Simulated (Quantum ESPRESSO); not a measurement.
System: Sc (space group P6_3/mmc).

Computed with Quantum ESPRESSO 7.5: plane-wave DFT, no spin polarisation; energies at scaled volumes of the given cell, shape and fractions fixed, counted from the fit's minimum, third-order Birch-Murnaghan fit. All runs: no spin polarisation.

- occupations: Fermi–Dirac
- smearing width: 0.05 eV

Settings that differ: r2SCAN: density cutoff 3810 eV, wave cutoff 952 eV, k mesh 7×7×4, potentials SG15-PBE-1.2; PBEsol: density cutoff 4900 eV, wave cutoff 612 eV, k mesh 9×9×5, potentials GBRV-1.5-PBEsol.

Predict the energy against volume, with one curve for each functional. The cases: r2SCAN; PBEsol.

The fitted equilibrium volumes, smallest first, are PBEsol 23.69, r2SCAN 24.97 Å³/atom. The fitted bulk moduli, smallest first, are r2SCAN 54.8, PBEsol 57.3 GPa.

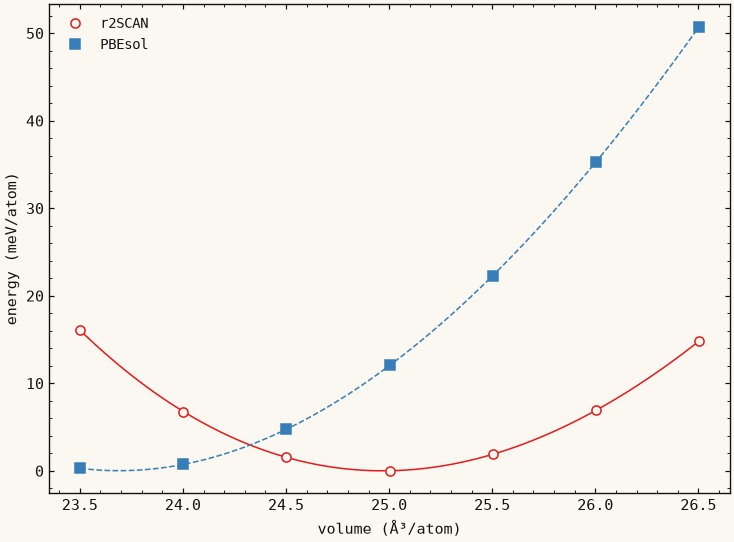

Limits of the calculation: coarse mesh (r2SCAN); potentials made for another functional (r2SCAN); the atomic fractions, and in a volume scan the shape, are frozen while scaling, which makes layered, chain and framework solids too stiff.

Wall-clock times with 2 atoms in the input: PBEsol single point (7 runs), 13 to 15 s each; PBEsol equation of state, 99 s; r2SCAN single point (7 runs), 3.4 to 3.9 min each; r2SCAN equation of state, 25 min. They ran on 2 MPI ranks of Arm Neoverse V1. The times give a sense of scale, and aren't a controlled comparison. The hosts were shared with other jobs.
